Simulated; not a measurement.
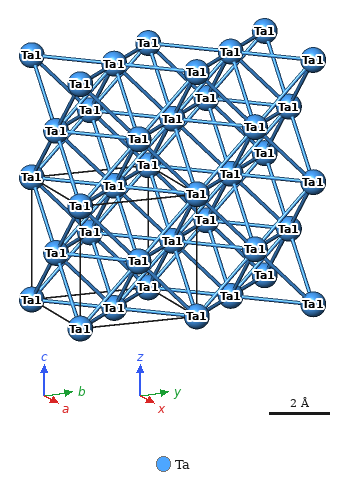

A crystal of Ta (Fm-3m): the cell is strained equally along x and y and separately along z, with the atoms kept at their fractional coordinates. x, y and z are the Cartesian axes of the input. The picture shows the reference cell. Style: ball-and-stick. Shown: the conventional cell (4 times the calculation's cell), repeated 1 × 2 × 2 with one cell outlined, slightly off an axis. Lengths and directions refer to the drawn axes.

Theory: DFT PBEsol, scalar-relativistic, plane waves, PAW. (plane-wave cutoff 420 eV; k-point mesh 20 × 20 × 20; occupations gaussian; smearing width 0.15 eV; no spin polarisation). Energies (free energies at the smearing named) are counted from the cell as listed in its source, which wasn't relaxed.

Input
```yaml
crystal:
  lattice:
    - [0.0, 2.11, 2.11]
    - [2.11, 0.0, 2.11]
    - [2.11, 2.11, 0.0]
  atoms:
    - { symbol: Ta, position: [0.0, 0.0, 0.0] }
basis:
  ecutwfc: 420
kpoints:
  mp_grid: { grid: [20, 20, 20] }
hamiltonian:
  xc: pbesol
scf:
  occupations: { method: gaussian, width: 0.15 }
output:
  forces: true
  stress: true
  eigenvalues: true
  write_density: true
  write_potential: true
  elf: true
  volumetric_format: npy
```

Launched with:
```bash
dft run input.yaml --threads 1 --pin off --max-ram 2560MiB --backend cpu --events-out ev --progress --plain --runs-dir out
```

Give the energy at each point on a grid with rows −0.030, −0.015, 0.000, 0.015, 0.030 and columns −0.030, −0.015, 0.000, 0.015, 0.030 (strain along x and y; strain along z).

Answer. Rows: strain along x and y; columns: strain along z; values in meV/atom.

```tsv
	−0.030	−0.015	0.000	0.015	0.030
−0.030	32.8	11.7	−5.8	−19.3	−28.6
−0.015	−1.9	−8.4	−12.0	−12.2	−9.0
0.000	−16.2	−9.1	0.0	11.9	26.7
0.015	−11.5	8.3	29.3	52.2	77.6
0.030	10.7	42.3	74.6	107.9	143.1
```

In pairs of (strain along x and y; strain along z): the lowest computed point lies at (−0.030, 0.030) (−28.6 meV/atom), the highest at (0.030, 0.030) (143.1 meV/atom). It lies on the edge of the grid, so the true minimum may be outside the range scanned. The pressure runs from −19.4 GPa at (0.030, 0.030) to 13.7 GPa at (−0.030, −0.030).

As a map, interpolated between the computed points (dots):

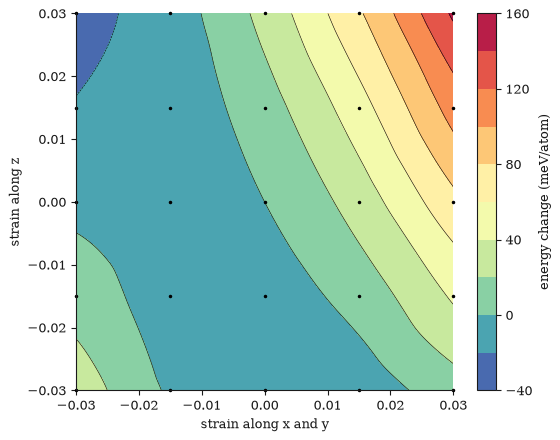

Cost: 25 of the runs behind this (PBEsol single point) took 4.2 to 25 s of wall time each (median 18 s), on one thread of Arm Neoverse V1 or Intel Xeon at 2.5 GHz (Skylake/Cascade Lake). The hosts were shared with other jobs. The program was a development build.
